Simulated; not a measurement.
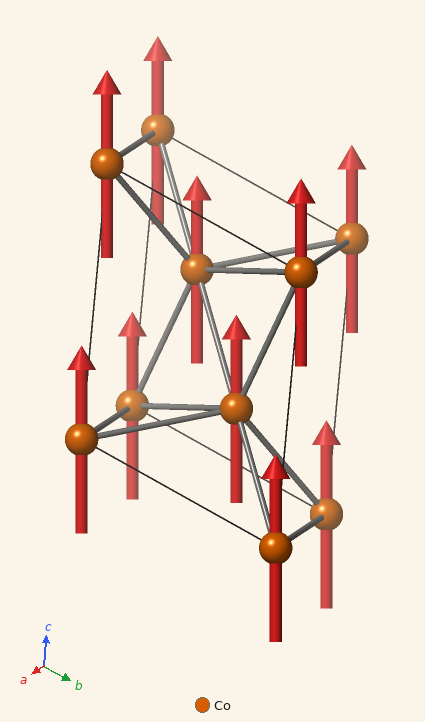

Crystal structure, ball-and-stick style, seen slightly off an axis. The simulation cell is outlined; an atom on or near a face, edge or corner is repeated at each equivalent position. Arrows are the site magnetic moments above 0.25 μB; longer means larger, and red and blue are up and down (without spin-orbit coupling the axis itself is arbitrary).

This is the state reached for Co. The numbers come from DFT PBE, scalar-relativistic, plane waves, PAW, using plane-wave cutoff 420 eV, a 16×16×16 sampling of the Brillouin zone, Gaussian smearing of 0.1 eV, collinear spins.

Name the magnetic order and give the moments.

Answer. Ferromagnetic (within this cell). Site moments: 3 Co +1.7 μB. The net spin moment of the whole cell is 4.9 μB.

The initial geometry was a structure listed in the Materials Project, with elements exchanged, so it need not be a known form of the compound. The picture shows the end point of a geometry optimisation with DFT PBE, scalar-relativistic, plane waves, PAW.

Time and hardware: the PBE cell relaxation behind this (3 atoms in its input) needed 4 min (wall time) on one thread of Arm Neoverse V2, with a peak memory of 1.2 GiB. Command: `dft run input.yaml --threads 1 --pin off --max-ram 2560MiB --backend cpu --events-out ev --progress --plain --runs-dir out`. The host was shared, and the program was a development build.
